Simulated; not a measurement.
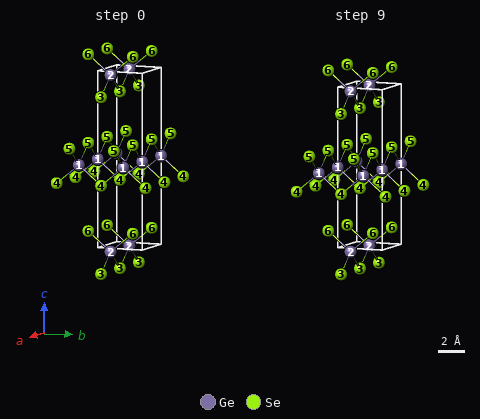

The structure of crystalline GeSe2 (a generated structure, set up in P4_2/nmc) before (left) and after (right) a relaxation, at one scale.

The picture is a ball-and-stick view of the cell of the calculation, repeated 2 × 1 × 1 with one cell outlined, seen slightly off an axis.

Case: S → Se on all its sites, cell and atoms relaxed.

All numbers below come from DFT PBE, scalar-relativistic, plane waves, PAW. (plane-wave cutoff 420 eV; k-point mesh 10 × 10 × 4; occupations gaussian; smearing width 0.01 eV; no spin polarisation; cell and atoms relaxed; force threshold 0.01 eV/Å; at most 60 steps)

**Summarise the run.**

The largest moves relative to the cell, 0.17 Å, are those of Se3, Se4, Se5 and Se6. Se4 goes along −c. Ge stays in place. The volume changes by −9.2 %, with a = b 3.723 → 3.725 Å (+0.1 %), c 13.751 → 12.475 Å (−9.3 %). Near-neighbour distances that change, for instance: Ge1–Se4 2.395 → 2.412 Å. The space group stays P4_2/nmc (No. 137). After 7 accepted moves (9 points after the start) the energy has fallen by 4.5 meV per atom. The largest force component goes from 0.29 to 0.00069 eV/Å. The pressure goes from 0.65 to 0.00 GPa. The line search rejected the trial step at point 1 of the run, counted from 0. At 1 point the geometry stayed and the basis and grid were re-selected for the new cell (energy shift of 0.2 meV per atom at most each time). Cost: 12 min on 1 thread of Arm Neoverse N1, on a shared host, peak memory 0.73 GiB.
